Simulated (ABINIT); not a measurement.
# Single-point calculation of TiAl (part 2 of 2)

Continued. System: TiAl (2 atoms in the cell). Method: Kohn-Sham DFT of a periodic cell, LDA, PseudoDojo NC SR LDA v0.4.1 standard, no spin polarisation (ABINIT 10.8.3); cutoff 1142.88 eV, 6×6×6 k-mesh, fermi-dirac of 0.05 eV. The structure derives from a Materials Project entry.

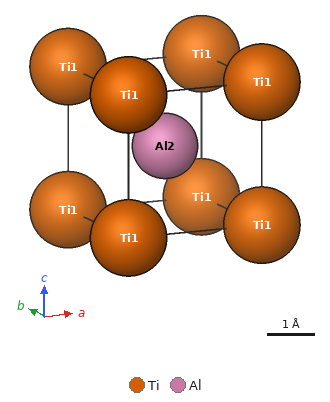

**Figure 1.** The structure (spheres-only view of the cell of the calculation, seen slightly off an axis; atoms are numbered from 1 in the order of the input). An atom can appear more than once, as a periodic image.

### What the program printed, continued
```
 Mean square residual over all n,k,spin=   28.231E-07; max=  56.866E-05
   0.0000  0.0000  0.0000    1  4.29897E-10 kpt; spin; max resid(k); each band:
  2.69E-16 6.65E-17 3.50E-16 3.03E-16 2.65E-16 2.41E-15 1.86E-15 1.28E-14
  1.27E-14 4.30E-10 4.17E-16 4.29E-16
   0.1667  0.0000  0.0000    1  2.13836E-11 kpt; spin; max resid(k); each band:
  3.00E-16 3.54E-16 2.76E-16 1.00E-16 3.19E-16 1.82E-15 2.13E-15 1.08E-12
  4.39E-12 1.10E-11 2.14E-11 4.02E-13
   0.3333  0.0000  0.0000    1  3.33407E-06 kpt; spin; max resid(k); each band:
  3.06E-16 4.50E-16 2.91E-17 2.79E-17 4.02E-16 1.28E-15 1.33E-15 2.01E-15
  2.40E-15 7.41E-15 5.32E-12 3.33E-06
   0.5000  0.0000  0.0000    1  5.41074E-15 kpt; spin; max resid(k); each band:
  2.97E-16 5.18E-16 1.40E-17 4.45E-18 5.09E-16 7.27E-16 5.08E-16 1.08E-15
  7.99E-16 5.41E-15 4.80E-15 3.36E-17
   0.1667  0.1667  0.0000    1  8.22167E-08 kpt; spin; max resid(k); each band:
  3.28E-16 2.97E-16 3.70E-16 4.90E-17 3.89E-16 1.80E-15 1.85E-15 1.40E-13
  7.13E-14 3.67E-13 4.40E-10 8.22E-08
   0.3333  0.1667  0.0000    1  3.42240E-10 kpt; spin; max resid(k); each band:
  3.16E-16 4.56E-16 2.74E-16 3.38E-17 5.08E-16 1.37E-15 1.90E-15 1.95E-15
  2.83E-15 6.77E-14 2.70E-12 3.42E-10
   0.5000  0.1667  0.0000    1  2.26153E-06 kpt; spin; max resid(k); each band:
  2.63E-16 5.28E-16 1.20E-16 2.13E-17 6.81E-16 7.78E-16 2.92E-15 1.48E-15
  7.81E-16 3.21E-12 6.52E-10 2.26E-06
   0.3333  0.3333  0.0000    1  3.38054E-08 kpt; spin; max resid(k); each band:
  3.19E-16 3.88E-16 4.84E-16 2.64E-17 6.95E-16 1.52E-15 1.41E-15 2.51E-15
  7.92E-14 1.86E-13 1.51E-10 3.38E-08
   0.5000  0.3333  0.0000    1  1.01432E-06 kpt; spin; max resid(k); each band:
  3.51E-16 5.44E-16 4.57E-16 1.94E-17 9.95E-16 8.53E-16 1.11E-15 2.16E-13
  2.42E-11 6.93E-11 2.29E-07 1.01E-06
   0.5000  0.5000  0.0000    1  4.73048E-07 kpt; spin; max resid(k); each band:
  1.70E-16 5.46E-16 5.41E-16 1.39E-17 1.96E-15 5.47E-16 5.43E-16 3.96E-15
  3.05E-13 2.56E-10 4.73E-07 5.47E-08
   0.1667  0.1667  0.1667    1  2.79931E-05 kpt; spin; max resid(k); each band:
  2.59E-16 1.82E-16 3.40E-16 3.41E-16 3.57E-16 2.63E-15 2.16E-15 1.22E-13
  3.58E-14 7.60E-11 2.42E-15 2.80E-05
   0.3333  0.1667  0.1667    1  1.22775E-07 kpt; spin; max resid(k); each band:
  2.69E-16 4.40E-16 1.86E-16 2.29E-16 4.68E-16 1.49E-15 2.36E-15 2.68E-13
  2.83E-13 1.19E-11 1.23E-07 3.62E-08
   0.5000  0.1667  0.1667    1  2.59144E-06 kpt; spin; max resid(k); each band:
  2.45E-16 5.27E-16 1.56E-16 6.91E-17 6.11E-16 8.17E-16 2.62E-15 1.94E-15
  2.91E-15 2.69E-13 9.01E-10 2.59E-06
   0.3333  0.3333  0.1667    1  1.26505E-07 kpt; spin; max resid(k); each band:
  2.67E-16 3.56E-16 4.70E-16 1.22E-16 8.07E-16 1.92E-15 1.63E-15 5.54E-15
  4.67E-14 1.84E-13 1.52E-08 1.27E-07
   0.5000  0.3333  0.1667    1  1.95399E-06 kpt; spin; max resid(k); each band:
  1.86E-16 5.61E-16 3.67E-16 1.01E-16 1.23E-15 9.11E-16 1.86E-15 3.01E-15
  8.64E-12 3.93E-12 1.21E-07 1.95E-06
   0.5000  0.5000  0.1667    1  3.27949E-05 kpt; spin; max resid(k); each band:
  1.48E-16 5.49E-16 5.49E-16 9.86E-17 1.44E-15 1.76E-15 1.63E-15 6.41E-13
  2.28E-14 1.38E-09 8.58E-06 3.28E-05
   0.3333  0.3333  0.3333    1  5.90937E-06 kpt; spin; max resid(k); each band:
  1.77E-16 3.79E-16 4.25E-16 3.49E-16 8.99E-16 2.93E-14 1.60E-14 2.93E-11
  3.90E-13 3.82E-09 5.91E-06 4.14E-09
   0.5000  0.3333  0.3333    1  4.28676E-07 kpt; spin; max resid(k); each band:
  1.49E-16 5.92E-16 3.98E-16 2.25E-16 1.07E-15 1.39E-15 4.41E-15 1.57E-13
  4.98E-12 2.33E-11 3.27E-11 4.29E-07
   0.5000  0.5000  0.3333    1  5.68662E-04 kpt; spin; max resid(k); each band:
  6.72E-17 6.19E-16 6.19E-16 2.73E-16 2.38E-15 1.02E-14 5.90E-15 2.23E-08
  1.39E-08 6.53E-13 2.09E-06 5.69E-04
   0.5000  0.5000  0.5000    1  1.85648E-05 kpt; spin; max resid(k); each band:
  4.25E-18 7.31E-16 5.81E-16 7.24E-16 5.27E-14 1.60E-14 2.63E-15 1.46E-11
  1.31E-08 1.86E-05 6.97E-14 9.52E-13
 reduced coordinates (array xred) for    2 atoms
       0.000000000000      0.000000000000      0.000000000000
       0.500000000000      0.500000000000      0.500000000000
 rms dE/dt=  0.0000E+00; max dE/dt=  0.0000E+00; dE/dt below (all hartree)
    1       0.000000000000      0.000000000000      0.000000000000
    2       0.000000000000      0.000000000000      0.000000000000

 cartesian coordinates (angstrom) at end:
    1      0.00000000000000     0.00000000000000     0.00000000000000
    2      1.56051430500000     1.56051430500000     1.56051430500000

 cartesian forces (hartree/bohr) at end:
    1     -0.00000000000000    -0.00000000000000    -0.00000000000000
    2     -0.00000000000000    -0.00000000000000    -0.00000000000000
 frms,max,avg= 0.0000000E+00 0.0000000E+00   0.000E+00  0.000E+00  0.000E+00 h/b

 cartesian forces (eV/Angstrom) at end:
    1     -0.00000000000000    -0.00000000000000    -0.00000000000000
    2     -0.00000000000000    -0.00000000000000    -0.00000000000000
 frms,max,avg= 0.0000000E+00 0.0000000E+00   0.000E+00  0.000E+00  0.000E+00 e/A
 length scales=  1.889726125908  1.889726125908  1.889726125908 bohr
              =  1.000000000000  1.000000000000  1.000000000000 angstroms
 Fermi (or HOMO) energy (eV) =   9.87221   Average Vxc (eV)= -11.39801
 Eigenvalues (   eV  ) for nkpt=  20  k points:
 kpt#   1, nband= 12, wtk=  0.00463, kpt=  0.0000  0.0000  0.0000 (reduced coord)
 -46.31074  -22.82387  -22.82387  -22.82387    0.41020    8.32645    8.32645   11.75747
  11.75747   11.75747   14.53572   14.53572
 kpt#   2, nband= 12, wtk=  0.02778, kpt=  0.1667  0.0000  0.0000 (reduced coord)
 -46.30570  -22.87883  -22.81902  -22.81902    0.87004    8.03670    8.52976   11.12206
  11.12206   11.81227   13.29899   15.50245
 kpt#   3, nband= 12, wtk=  0.02778, kpt=  0.3333  0.0000  0.0000 (reduced coord)
 -46.29560  -22.98736  -22.80933  -22.80933    2.17323    6.49805    8.99834   10.30488
  10.30488   11.92488   12.83631   17.20536
 kpt#   4, nband= 12, wtk=  0.01389, kpt=  0.5000  0.0000  0.0000 (reduced coord)
 -46.29054  -23.04094  -22.80447  -22.80447    3.81015    4.57513    9.27628    9.99062
   9.99062   11.98280   13.11755   16.55376
 kpt#   5, nband= 12, wtk=  0.05556, kpt=  0.1667  0.1667  0.0000 (reduced coord)
 -46.30071  -22.87591  -22.87042  -22.81419    1.31129    8.19284    8.35458   10.45637
  11.04070   11.44401   13.70875   14.42112
 kpt#   6, nband= 12, wtk=  0.11111, kpt=  0.3333  0.1667  0.0000 (reduced coord)
 -46.29071  -22.98016  -22.86175  -22.80451    2.55057    6.77193    8.80545    9.93377
  10.41613   11.47720   13.01166   15.49425
 kpt#   7, nband= 12, wtk=  0.05556, kpt=  0.5000  0.1667  0.0000 (reduced coord)
 -46.28570  -23.03291  -22.85612  -22.79966    3.98705    5.05528    9.41041    9.41893
  10.12216   11.55534   13.07514   16.38413
 kpt#   8, nband= 12, wtk=  0.05556, kpt=  0.3333  0.3333  0.0000 (reduced coord)
 -46.28091  -22.96823  -22.96284  -22.79487    3.54681    7.14712    7.94740    9.74356
  10.58281   10.85122   12.97609   14.73633
 kpt#   9, nband= 12, wtk=  0.05556, kpt=  0.5000  0.3333  0.0000 (reduced coord)
 -46.27600  -23.01679  -22.95824  -22.79004    4.41427    6.35398    8.35720    9.34843
  10.41081   10.86383   12.91302   15.50125
 kpt#  10, nband= 12, wtk=  0.01389, kpt=  0.5000  0.5000  0.0000 (reduced coord)
 -46.27114  -23.00872  -23.00872  -22.78522    4.69165    7.82709    7.82709    8.36449
  10.57094   10.57094   12.83735   15.04417
 kpt#  11, nband= 12, wtk=  0.03704, kpt=  0.1667  0.1667  0.1667 (reduced coord)
 -46.29576  -22.87260  -22.86507  -22.86507    1.73398    8.33427    8.33427   10.19886
  10.78451   10.78451   14.54367   14.55068
 kpt#  12, nband= 12, wtk=  0.11111, kpt=  0.3333  0.1667  0.1667 (reduced coord)
 -46.28585  -22.97317  -22.85833  -22.85436    2.91069    7.04088    8.64268    9.96147
  10.21584   10.97082   13.35928   15.86657
 kpt#  13, nband= 12, wtk=  0.05556, kpt=  0.5000  0.1667  0.1667 (reduced coord)
 -46.28088  -23.02518  -22.85260  -22.84899    4.19147    5.48968    8.81164    9.64793
  10.48413   11.04199   13.12755   16.66446
 kpt#  14, nband= 12, wtk=  0.11111, kpt=  0.3333  0.3333  0.1667 (reduced coord)
 -46.27611  -22.96151  -22.95651  -22.84549    3.86191    7.42526    7.76004    9.81068
  10.38772   10.78720   13.47221   14.64711
 kpt#  15, nband= 12, wtk=  0.11111, kpt=  0.5000  0.3333  0.1667 (reduced coord)
 -46.27123  -23.00967  -22.95194  -22.84010    4.69192    6.57702    7.90355    9.60902
  10.75711   10.93741   13.06990   14.83535
 kpt#  16, nband= 12, wtk=  0.02778, kpt=  0.5000  0.5000  0.1667 (reduced coord)
 -46.26640  -23.00190  -23.00190  -22.83479    5.02922    7.43121    7.43121    9.01195
  11.15166   11.15166   12.85508   14.15142
 kpt#  17, nband= 12, wtk=  0.03704, kpt=  0.3333  0.3333  0.3333 (reduced coord)
 -46.26650  -22.94983  -22.94381  -22.94381    4.68669    7.39389    7.39389   10.14709
  10.80682   10.80682   13.66511   14.58915
 kpt#  18, nband= 12, wtk=  0.05556, kpt=  0.5000  0.3333  0.3333 (reduced coord)
 -46.26169  -22.99539  -22.94100  -22.93745    5.39419    6.82236    7.21805   10.58927
  10.85627   11.82572   12.94200   13.25283
 kpt#  19, nband= 12, wtk=  0.02778, kpt=  0.5000  0.5000  0.3333 (reduced coord)
 -46.25691  -22.98824  -22.98824  -22.93287    5.91991    6.84658    6.84658   10.76579
  11.96854   12.29498   12.29506   12.93240
 kpt#  20, nband= 12, wtk=  0.00463, kpt=  0.5000  0.5000  0.5000 (reduced coord)
 -46.25215  -22.98139  -22.98139  -22.98139    6.60694    6.60694    6.60694   10.71466
  12.90733   12.99189   13.02482   13.02482
 Total charge density [el/Bohr^3]
)     Maximum=    1.3759E+00  at reduced coord.    0.0000    0.0000    0.8889
)Next maximum=    1.3759E+00  at reduced coord.    0.0000    0.0000    0.1111
)     Minimum=    1.4604E-03  at reduced coord.    0.5000    0.5000    0.5000
)Next minimum=    2.2967E-03  at reduced coord.    0.5000    0.5000    0.4722
   Integrated=    1.5000E+01

--- !EnergyTerms
iteration_state     : {dtset: 1, }
comment             : Components of total free energy in Hartree
kinetic             :  2.45845307752850E+01
hartree             :  1.54903267032909E+01
xc                  : -9.81468614013606E+00
Ewald energy        : -4.16967731038203E+01
psp_core            :  1.12727561211484E+00
local_psp           : -5.21166618234312E+01
non_local_psp       :  6.96769393375600E-01
internal            : -6.17292185833211E+01
'-kT*entropy'       : -7.30060440527214E-04
total_energy        : -6.17299486437617E+01
total_energy_eV     : -1.67975747548997E+03
band_energy         : -6.72464075517577E+00
...

 Cartesian components of stress tensor (hartree/bohr^3)
  sigma(1 1)=  1.83958552E-07  sigma(3 2)=  0.00000000E+00
  sigma(2 2)=  1.83958552E-07  sigma(3 1)=  0.00000000E+00
  sigma(3 3)=  1.83958552E-07  sigma(2 1)=  0.00000000E+00

-Cartesian components of stress tensor (GPa)         [Pressure= -5.4122E-03 GPa]
- sigma(1 1)=  5.41224745E-03  sigma(3 2)=  0.00000000E+00
- sigma(2 2)=  5.41224745E-03  sigma(3 1)=  0.00000000E+00
- sigma(3 3)=  5.41224745E-03  sigma(2 1)=  0.00000000E+00

== END DATASET(S) ==============================================================
================================================================================

 -outvars: echo values of variables after computation  --------
            acell      1.8897261259E+00  1.8897261259E+00  1.8897261259E+00 Bohr
           etotal     -6.1729948644E+01
            fcart     -0.0000000000E+00 -0.0000000000E+00 -0.0000000000E+00
                      -0.0000000000E+00 -0.0000000000E+00 -0.0000000000E+00
            rprim      3.1210286100E+00  0.0000000000E+00  0.0000000000E+00
                       0.0000000000E+00  3.1210286100E+00  0.0000000000E+00
                       0.0000000000E+00  0.0000000000E+00  3.1210286100E+00
           strten      1.8395855184E-07  1.8395855184E-07  1.8395855184E-07
                       0.0000000000E+00  0.0000000000E+00  0.0000000000E+00
           xangst      0.0000000000E+00  0.0000000000E+00  0.0000000000E+00
                       1.5605143050E+00  1.5605143050E+00  1.5605143050E+00
             xred      0.0000000000E+00  0.0000000000E+00  0.0000000000E+00
                       5.0000000000E-01  5.0000000000E-01  5.0000000000E-01
 Calculation completed.
```

This output came from the following input.

### Input file
```
# Pseudopotentials
pp_dirpath "./"
pseudos "Ti.upf, Al.upf"

# Structure
acell 3*1.0 Angstrom
rprim
     3.1210286100     0.0000000000     0.0000000000
     0.0000000000     3.1210286100     0.0000000000
     0.0000000000     0.0000000000     3.1210286100
ntypat 2
znucl 22 13
natom 2
typat 1 2
xred
     0.0000000000     0.0000000000     0.0000000000
     0.5000000000     0.5000000000     0.5000000000
chkprim 0
chksymtnons 0
tolsym 1.0e-6

# Plane-wave basis
ecut 1142.878222 eV

# k points
kptopt 1
ngkpt 6 6 6
nshiftk 1
shiftk 0.0 0.0 0.0

# Exchange and correlation
ixc 7

# Bands and occupations
nband 12
occopt 3
tsmear 0.05 eV

# SCF cycle
nstep 100
tolvrs 1.0e-10

# Output
iomode 3
prtwf 0
prteig 0
prtebands 0
enunit 1
prtvol 2
prtden 1
prtvha 1
prtvclmb 1
prtpot 1
prtelf 1
```

Launched with:
```bash
abinit run.abi > log 2>&1
```

### Results in brief

| quantity | value |
| --- | --- |
| outcome | converged |
| space group (tolerance 0.01 Å) | Pm-3m (221) |
| electrons treated | 15 |
| free energy | −1679.7575 eV |
| Fermi energy | 9.872 eV |
| gap on the k-point mesh | none (metallic) |
| pressure | −0.01 GPa |
| largest force (length of the vector) | under 0.001 eV/Å |
| hardware | 1 thread of Intel Xeon @ 2.90GHz (Ice Lake), 128 GiB of memory available, shared host |
